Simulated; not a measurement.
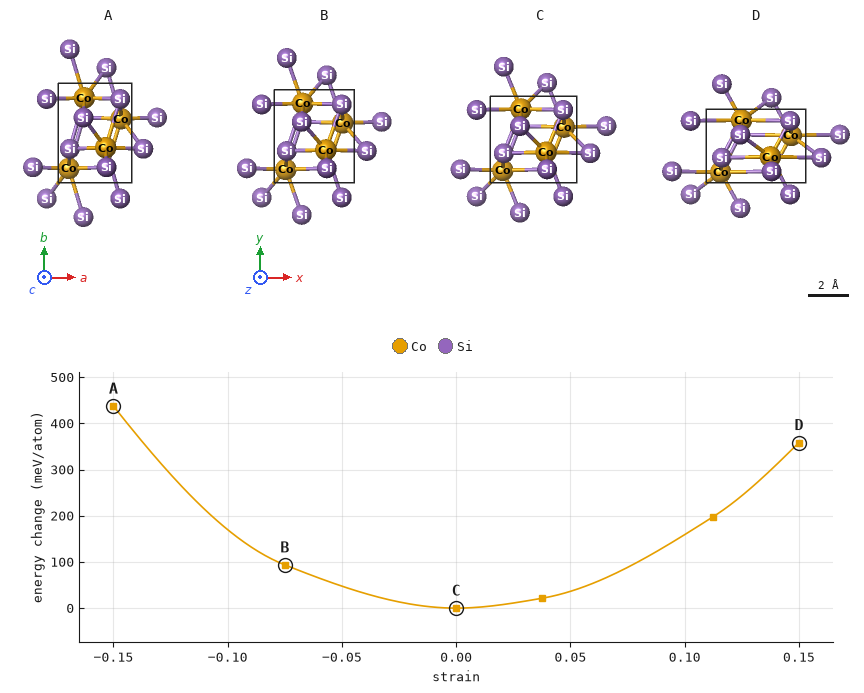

Energy scan for solid CoSi (P2_13), in which the cell is strained along x and oppositely along y, with the atoms kept at their fractional coordinates. x, y and z are the Cartesian axes of the input. The lettered frames are marked on the plot. The picture is a ball-and-stick view of the cell of the calculation, seen along the c axis.

Level of theory: DFT PBE, scalar-relativistic, plane waves, PAW. (plane-wave cutoff 420 eV; k-point mesh 10 × 10 × 10; occupations gaussian; smearing width 0.15 eV; no spin polarisation). Energies (free energies at the smearing named) are counted from the relaxed crystal.

### Describe the profile.

The lowest computed point lies at the strain 0.00 (0 meV/atom). The distortion takes the space group from P2_13 to P2_12_12_1. At the strain −0.15 the cell of the drawing goes a 4.431 → 3.766 Å, b 4.431 → 5.095 Å.

The computed points:

| strain | energy change (meV/atom) |
| --- | --- |
| −0.1500 | 438 |
| −0.0750 | 94 |
| 0.0000 | 0 |
| 0.0375 | 21 |
| 0.1125 | 198 |
| 0.1500 | 359 |

Timing: 6 of the runs behind this (PBE single point; inputs of 8 atoms) took 16 to 39 s of wall time each (median 36 s), on 2 threads of Intel Xeon Platinum 8259CL (Skylake/Cascade Lake). The hosts were shared, so the times are rough. The program was a development build.
